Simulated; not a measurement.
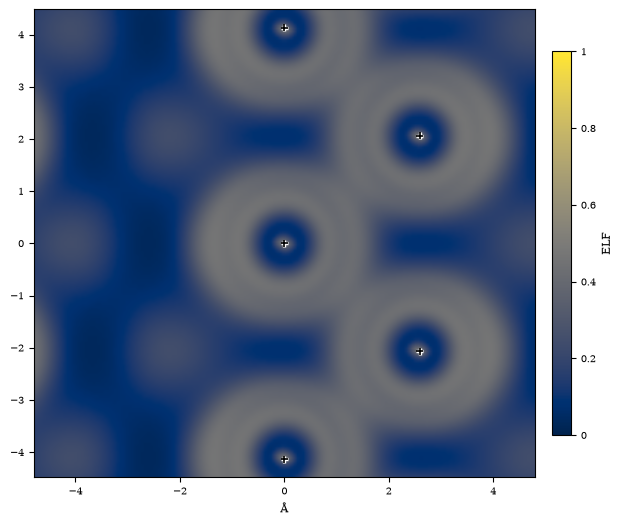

The electron localisation function on a plane through atoms (crosses mark nuclei in the plane).

The calculation used DFT, r2SCAN, PAW with the program's default frozen-core files, scalar-relativistic.

Candidates:
A. Bi, a = 8.90 Å, b = 8.90 Å, c = 4.13 Å, α = 90.00°, β = 90.00°, γ = 90.00°. Space group I4/mcm; a cell that goes back to a database of computed crystals (as listed there, or changed since), not necessarily the ambient phase.
B. C, a = 2.46 Å, b = 2.46 Å, c = 10.04 Å, α = 90.00°, β = 90.00°, γ = 120.00°. Space group R-3m; not relaxed (largest force 0.9 eV/Å).

**Which candidate gave the map?**

Candidate A: Bi on the (100) plane of the conventional cell, which holds Bi. Bi–Bi (3.31 Å): the ELF is about 0.40 at the midpoint.

Cost: of two timed runs behind this (inputs of 2 to 4 atoms), the shorter took 6.5 s of wall time and the longer 69 s, on one thread (processor not recorded). The program was a development build.
